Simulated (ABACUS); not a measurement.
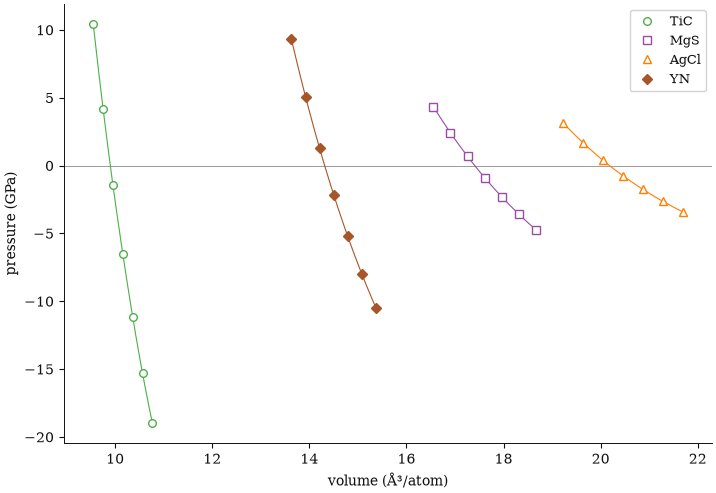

Plotted: pressure against volume, with one curve for each compound, for AgCl, MgS, TiC and YN (all in space group Fm-3m (No. 225)).

Computed with ABACUS 3.10.1: DFT in plane waves or numerical atomic orbitals with pseudopotentials, no spin polarisation; energies at scaled volumes of the given cell, shape and fractions fixed, counted from the fit's minimum, third-order Birch-Murnaghan fit. Level: PBEsol.

occupations Fermi–Dirac; smearing width 0.05 eV; potentials PseudoDojo NC SR 0.4.1 PBEsol standard.

Settings that differ: TiC: density cutoff 4570 eV, wave cutoff 1140 eV, k mesh 11×11×11; MgS: density cutoff 4570 eV, wave cutoff 1140 eV, k mesh 9×9×9; AgCl: density cutoff 4460 eV, wave cutoff 1120 eV, k mesh 8×8×8; YN: density cutoff 4570 eV, wave cutoff 1140 eV, k mesh 9×9×9.

Order the curves by fitted equilibrium volume, smallest first.

TiC 9.902, YN 14.316, MgS 17.410, AgCl 20.210 Å³/atom.

Order the curves by fitted bulk modulus, smallest first.

AgCl 56.7, MgS 77.9, YN 171.3, TiC 267.9 GPa.

The computed values:

TiC:
| volume (Å³/atom) | pressure (GPa) |
| --- | --- |
| 9.55 | 10.43 |
| 9.75 | 4.18 |
| 9.95 | −1.46 |
| 10.16 | −6.53 |
| 10.36 | −11.16 |
| 10.56 | −15.32 |
| 10.77 | −19.00 |

MgS:
| volume (Å³/atom) | pressure (GPa) |
| --- | --- |
| 16.55 | 4.35 |
| 16.91 | 2.42 |
| 17.26 | 0.68 |
| 17.61 | −0.89 |
| 17.96 | −2.30 |
| 18.31 | −3.58 |
| 18.67 | −4.73 |

AgCl:
| volume (Å³/atom) | pressure (GPa) |
| --- | --- |
| 19.23 | 3.12 |
| 19.64 | 1.67 |
| 20.05 | 0.38 |
| 20.46 | −0.75 |
| 20.87 | −1.75 |
| 21.28 | −2.63 |
| 21.69 | −3.40 |

YN:
| volume (Å³/atom) | pressure (GPa) |
| --- | --- |
| 13.63 | 9.31 |
| 13.92 | 5.09 |
| 14.21 | 1.28 |
| 14.50 | −2.14 |
| 14.79 | −5.22 |
| 15.08 | −7.99 |
| 15.37 | −10.48 |

Time and hardware: 32 timed runs behind this (PBEsol equation of state; inputs of 2 atoms) took 6 s to 1.9 min of wall time each (median 13 s), on 4 MPI ranks of various AMD EPYC and Intel Xeon processors. Launch command: `OMP_NUM_THREADS=1 mpirun -np 4 abacus > log`. The hosts were shared, so the times are rough.
